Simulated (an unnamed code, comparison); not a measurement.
System: NbSb₂ (monoclinic marcasite-type), space group C2/m (No. 12).

Method: density functional and related methods for the ideal system with static nuclei, beside a published experiment (unnamed code).

| setting | value |
| --- | --- |
| measurement temperature | 300 K |
| method | r2SCAN |
| wave cutoff | 500 eV |
| k mesh | 10x10x6 |

The measurement: powder XRD, Rietveld; ceramic.

Predict the comparison of calculated and measured values of the lattice constant. The cases: a; b; c.

The mean deviation, computed less measured, is 0.06 Å and the mean absolute deviation 0.06 Å; every computed value is too high. The largest miss is that of c: 8.40 computed against 8.33 Å measured. The values, computed (measured): a 10.28 (10.23); b 3.68 (3.63); c 8.40 (8.33).

```tsv
value	computed lattice constant (Å)	measured
a	10.28	10.23
b	3.68	3.63
c	8.40	8.33
```

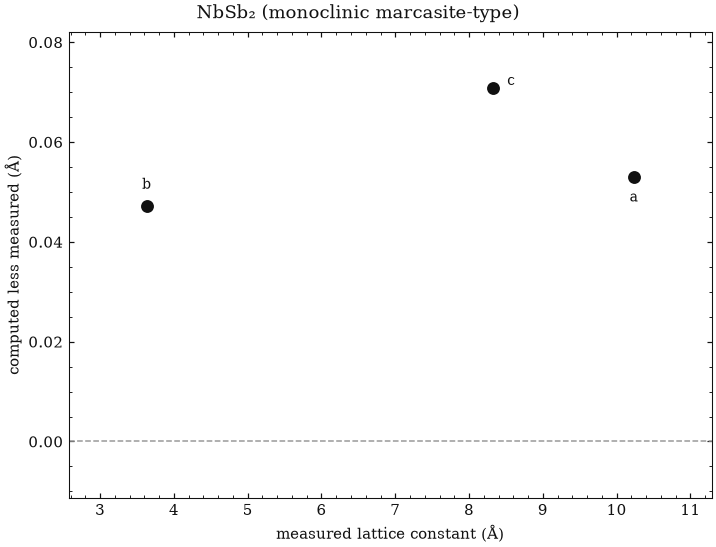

The deviations are plotted against the measured values.

Notes kept with the whole set of runs made for this paper; some concern runs or levels that aren't shown here:
- Cells, moduli and phonons were computed without spin-orbit coupling.

Time and hardware: 7 of the runs behind this (unnamed code; inputs of 6 atoms) needed 5.9 s to 6.5 min of wall time each (median 2.8 min), on 4 to 8 threads of Intel Xeon at 2.7 GHz (where recorded). Some hosts were shared with other jobs. The unnamed code was a development build.
